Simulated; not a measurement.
The calculation's input:

```
crystal:
  lattice:
    - [4.7582719443, -1.5236598588, 5.647788817]
    - [6.1387134722, 4.5709795765, 0.0036360899]
    - [-1.3804415279, 6.0946394354, 5.6441527271]
  atoms:
    - { symbol: Ga, position: [0.8486630703, 0.8338731935, 0.8367608725] }
    - { symbol: Ga, position: [0.0986630703, 0.5838731935, 0.5867608725] }
    - { symbol: Ga, position: [0.5986630703, 0.0838731935, 0.0867608725] }
    - { symbol: Ga, position: [0.3486630703, 0.3338731935, 0.3367608725] }
    - { symbol: Ga, position: [0.9013369297, 0.4161268065, 0.4132391275] }
    - { symbol: Ga, position: [0.1513369297, 0.1661268065, 0.1632391275] }
    - { symbol: Ga, position: [0.6513369297, 0.6661268065, 0.6632391275] }
    - { symbol: Ga, position: [0.4013369297, 0.9161268065, 0.9132391275] }
    - { symbol: Ga, position: [0.0344139709, 0.7845495746, 0.1701913118] }
    - { symbol: Ga, position: [0.2844139709, 0.5345495746, 0.9201913118] }
    - { symbol: Ga, position: [0.7844139709, 0.0345495746, 0.4201913118] }
    - { symbol: Ga, position: [0.5344139709, 0.2845495746, 0.6701913118] }
    - { symbol: Ga, position: [0.7155860291, 0.4654504254, 0.0798086882] }
    - { symbol: Ga, position: [0.9655860291, 0.2154504254, 0.8298086882] }
    - { symbol: Ga, position: [0.4655860291, 0.7154504254, 0.3298086882] }
    - { symbol: Ga, position: [0.2155860291, 0.9654504254, 0.5798086882] }
    - { symbol: O, position: [0.9998582828, 0.0076739678, 0.7442090948] }
    - { symbol: O, position: [0.2498582828, 0.7576739678, 0.4942090948] }
    - { symbol: O, position: [0.7498582828, 0.2576739678, 0.9942090948] }
    - { symbol: O, position: [0.4998582828, 0.5076739678, 0.2442090948] }
    - { symbol: O, position: [0.7501417172, 0.2423260322, 0.5057909052] }
    - { symbol: O, position: [0.0001417172, 0.9923260322, 0.2557909052] }
    - { symbol: O, position: [0.5001417172, 0.4923260322, 0.7557909052] }
    - { symbol: O, position: [0.2501417172, 0.7423260322, 0.0057909052] }
    - { symbol: O, position: [0.0886993336, 0.56485855, 0.3485309209] }
    - { symbol: O, position: [0.3386993336, 0.31485855, 0.0985309209] }
    - { symbol: O, position: [0.8386993336, 0.81485855, 0.5985309209] }
    - { symbol: O, position: [0.5886993336, 0.06485855, 0.8485309209] }
    - { symbol: O, position: [0.6613006664, 0.68514145, 0.9014690791] }
    - { symbol: O, position: [0.9113006664, 0.43514145, 0.6514690791] }
    - { symbol: O, position: [0.4113006664, 0.93514145, 0.1514690791] }
    - { symbol: O, position: [0.1613006664, 0.18514145, 0.4014690791] }
    - { symbol: O, position: [0.4287499233, 0.9017975922, 0.6808392867] }
    - { symbol: O, position: [0.6787499233, 0.6517975922, 0.4308392867] }
    - { symbol: O, position: [0.1787499233, 0.1517975922, 0.9308392867] }
    - { symbol: O, position: [0.9287499233, 0.4017975922, 0.1808392867] }
    - { symbol: O, position: [0.3212500767, 0.3482024078, 0.5691607133] }
    - { symbol: O, position: [0.5712500767, 0.0982024078, 0.3191607133] }
    - { symbol: O, position: [0.0712500767, 0.5982024078, 0.8191607133] }
    - { symbol: O, position: [0.8212500767, 0.8482024078, 0.0691607133] }
basis:
  ecutwfc: 420
  xc_grid: 2
kpoints:
  mp_grid: { grid: [2, 2, 2], shift: [0.5, 0.5, 0.5] }
hamiltonian:
  xc: pbesol
scf:
  occupations: { method: gaussian, width: 0.02 }
output:
  forces: true
  stress: true
  eigenvalues: true
  write_density: true
  write_potential: true
  elf: true
  volumetric_format: npy
```

Run with:

```sh
dft run input.yaml --threads 8 --pin off --max-ram 16384MiB --backend cpu --events-out ev --progress --plain --runs-dir out
```

Space group C2/m; a cell that goes back to a database of computed crystals (as listed there, or changed since), not necessarily the ambient phase.

Theory: DFT PBEsol, scalar-relativistic, plane waves, PAW.

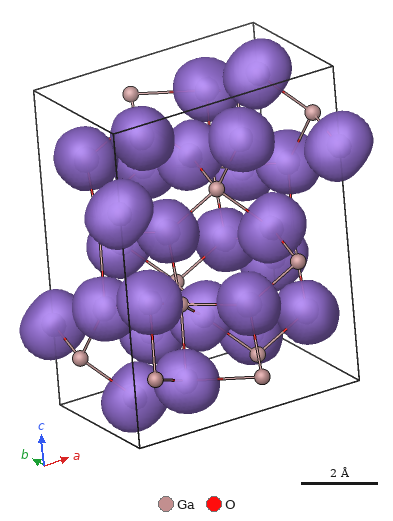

Ga$_{2}$O$_{3}$. Isosurface of the ELF at 0.65 (purple), seen slightly off an axis. Only the valence region is drawn (cores and ρ < 0.01 e/Å³ removed). Sticks mark near contacts.

In a PAW calculation such maps are meaningful between the atoms, not at the nuclei.

What do the ELF domains correspond to?

Answer. At this value the surface marks out 24 regions wrapped around O (the valence shell of each), counted in one cell of 40 atoms. Any copies at cell faces, edges or corners count once.

Values along some short contacts:
Ga–O (1.84 Å): the ELF peaks at about 0.80 in the valence shell of O, 0.6 Å from its nucleus, and is about 0.40 at the midpoint. Ga–O (1.94 Å): the ELF peaks at about 0.85 in the valence shell of O, 0.6 Å from its nucleus, and is about 0.30 at the midpoint.

Time and hardware: the PBEsol single point behind this (40 atoms in its input) needed 6.2 s of wall time on 8 threads of Arm Neoverse V2, with a peak memory of 1.9 GiB. The host was shared, and the program was a development build.
